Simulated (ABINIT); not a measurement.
G0W0 calculation, with input and output: GaN (part 4 of 4)

The same run, continued: GaN (P6₃mc, 4 atoms in the cell); Kohn-Sham DFT of a periodic cell, LDA, PseudoDojo NC SR LDA v0.4.1 standard, G0W0, no spin polarisation (ABINIT 10.8.3); cutoff 1142.88 eV, 6×6×3 k-mesh, fixed occupations. The structure derives from an entry of the Crystallography Open Database.

Geometry of the input (Å; fractional positions):
```
3.1503  0.0000  0.0000
-1.5752  2.7283  0.0000
0.0000  0.0000  5.1357
Ga 0.6667  0.3333  0.4993
Ga 0.3333  0.6667  -0.0007
N  0.6667  0.3333  0.8757
N  0.3333  0.6667  0.3757
```

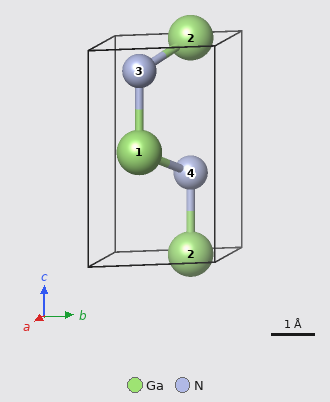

The structure (ball-and-stick view of the cell of the calculation, seen slightly off an axis; atoms are numbered from 1 in the order of the input).

**Log, continued**
```
 ==== Q-mesh for screening function ====
 Number of points in the irreducible wedge :    14
 Reduced coordinates and weights :

     1)     0.00000000E+00  0.00000000E+00  0.00000000E+00       0.00926
     2)     1.66666667E-01  0.00000000E+00  0.00000000E+00       0.05556
     3)     3.33333333E-01  0.00000000E+00  0.00000000E+00       0.05556
     4)     5.00000000E-01  0.00000000E+00  0.00000000E+00       0.02778
   [... 10 further points ...]

 Together with 12 symmetry operations and time-reversal symmetry
 yields   108 points in the full Brillouin Zone.

 vcoul_init : cutoff-mode = AUXILIARY_FUNCTION
 q-points for optical limit:   1
     1)      0.000010    0.000020    0.000030
 setmesh: FFT mesh size selected  =    32x   32x   60
          total number of points  =        61440

 Parameters for the analytic continuation of Sigma_c(i omega):
  Mesh type:                      = linear
  Number of imaginary frequencies =  10
  Min frequency on imag axis (eV) =    0.000
  Max frequency on imag axis (eV) =   20.000

 setup_sigma: calculating Sigma(iw) at imaginary frequencies (eV) (Fermi Level set to 0)

     0.000       0.000
     0.000       2.222
     0.000       4.444
     0.000       6.667
     0.000       8.889
     0.000      11.111
     0.000      13.333
     0.000      15.556
     0.000      17.778
     0.000      20.000

 Number of electrons calculated from density =   36.0000; Expected =   36.0000
 average of density, n =  0.120854
 r_s =    1.2547
 omega_plasma =   33.5341 [eV]

 === KS Band Gaps ===
  >>>> For spin  1
   Minimum direct gap =   2.1795 [eV], located at k-point      :   0.0000  0.0000  0.0000
   Fundamental gap    =   2.1795 [eV], Top of valence bands at :   0.0000  0.0000  0.0000
                                       Bottom of conduction at :   0.0000  0.0000  0.0000
 SIGMA fundamental parameters:
 ANALYTIC CONTINUATION
 number of plane-waves for SigmaX                 3887
 number of plane-waves for SigmaC and W            537
 number of plane-waves for wavefunctions          3887
 number of bands                                   260
 number of independent spin polarizations            1
 number of spinorial components                      1
 number of k-points in IBZ                          14
 number of q-points in IBZ                          14
 number of symmetry operations                      12
 number of k-points in BZ                          108
 number of q-points in BZ                          108
 number of frequencies for dSigma/dE                 9
 frequency step for dSigma/dE [eV]                0.25
 number of omega for Sigma on real axis              0
 max omega for Sigma on real axis  [eV]           0.00
 zcut for avoiding poles [eV]                     0.10
 number of imaginary frequencies for Sigma          10
 max omega for Sigma on imag axis  [eV]          20.00

 EPSILON^-1 parameters (SCR file):
 dimension of the eps^-1 matrix on file            537
 dimension of the eps^-1 matrix used               537
 number of plane-waves for wavefunctions          1785
 number of bands                                   260
 number of q-points in IBZ                          14
 number of frequencies                              13
 number of real frequencies                          1
 number of imag frequencies                         12

 matrix elements of self-energy operator (all in [eV])

 Perturbative Calculation

--- !SelfEnergy_ee
iteration_state: {dtset: 4, }
kpoint     : [   0.000,    0.000,    0.000, ]
spin       : 1
KS_gap     :    2.179
QP_gap     :    3.101
Delta_QP_KS:    0.922
data: !SigmaeeData |
     Band     E0 <VxcDFT>   SigX SigC(E0)      Z dSigC/dE  Sig(E)    E-E0       E
       17  -1.090 -18.371 -21.435   2.377   0.839  -0.191 -18.946  -0.575  -1.665
       17   0.000   0.000   0.000   0.010   0.017   0.024  -0.011  -0.011  -0.011
       18  -1.090 -18.371 -21.435   2.377   0.839  -0.191 -18.946  -0.575  -1.665
       18   0.000   0.000   0.000   0.010   0.017   0.024  -0.011  -0.011  -0.011
       19   1.090 -14.366 -10.022  -3.930   0.839  -0.192 -14.020   0.347   1.436
       19   0.000   0.000   0.000  -0.015   0.003   0.004  -0.010  -0.010  -0.010
...

== END DATASET(S) ==============================================================
================================================================================

 -outvars: echo values of variables after computation  --------
            acell      5.9532771538E+00  5.9532771569E+00  9.7050326888E+00 Bohr
           etotal1    -1.7354976142E+02
           etotal3     0.0000000000E+00
           etotal4     0.0000000000E+00
            fcart1    -2.3157570505E-26 -2.6740059111E-26  1.6177319473E-05
                       2.3157570505E-26 -1.0599566871E-36  1.6177319473E-05
                      -0.0000000000E+00  1.3370029556E-26 -1.6177319473E-05
                      -0.0000000000E+00  1.3370029556E-26 -1.6177319473E-05
            fcart3     0.0000000000E+00  0.0000000000E+00  0.0000000000E+00
                       0.0000000000E+00  0.0000000000E+00  0.0000000000E+00
                       0.0000000000E+00  0.0000000000E+00  0.0000000000E+00
                       0.0000000000E+00  0.0000000000E+00  0.0000000000E+00
            fcart4     0.0000000000E+00  0.0000000000E+00  0.0000000000E+00
                       0.0000000000E+00  0.0000000000E+00  0.0000000000E+00
                       0.0000000000E+00  0.0000000000E+00  0.0000000000E+00
                       0.0000000000E+00  0.0000000000E+00  0.0000000000E+00
            rprim      1.0000000000E+00  0.0000000000E+00  0.0000000000E+00
                      -4.9999999970E-01  8.6602540390E-01  0.0000000000E+00
                       0.0000000000E+00  0.0000000000E+00  1.0000000000E+00
           strten1     5.0686749858E-07  5.0683576455E-07  1.1161421849E-06
                       0.0000000000E+00  0.0000000000E+00 -1.1102146212E-12
           strten3     0.0000000000E+00  0.0000000000E+00  0.0000000000E+00
                       0.0000000000E+00  0.0000000000E+00  0.0000000000E+00
           strten4     0.0000000000E+00  0.0000000000E+00  0.0000000000E+00
                       0.0000000000E+00  0.0000000000E+00  0.0000000000E+00
           xangst      1.5751692990E+00  9.0942441935E-01  2.5642161961E+00
                       8.3251632677E-11  1.8188488387E+00 -3.6248671585E-03
                       1.5751692990E+00  9.0942441935E-01  4.4973467278E+00
                       8.3251632677E-11  1.8188488387E+00  1.9295056646E+00
             xred      6.6666666667E-01  3.3333333333E-01  4.9929418000E-01
                       3.3333333333E-01  6.6666666667E-01 -7.0582000000E-04
                       6.6666666667E-01  3.3333333333E-01  8.7570582000E-01
                       3.3333333333E-01  6.6666666667E-01  3.7570582000E-01
 Calculation completed.
```

**Results in brief**

| quantity | value |
| --- | --- |
| outcome | converged |
| space group (tolerance 0.01 Å) | P6₃mc (186) |
| electrons treated | 36 |
| quasiparticle gap | 3.10 eV |
| gap on the k-point mesh | 2.18 eV |
| wall time | 68 min (CPU time 4.6 h) |
| peak memory | 5.9 GiB |

**Remarks**

Also noted for this run: Slow version without MPI-IO support. Processors send data to master; FFT mesh not compatible with symmetries. Wavefunction symmetrization should not be done in r-space!.

Hardware used: 4 MPI ranks of Arm Neoverse V1. The host was shared with other jobs.
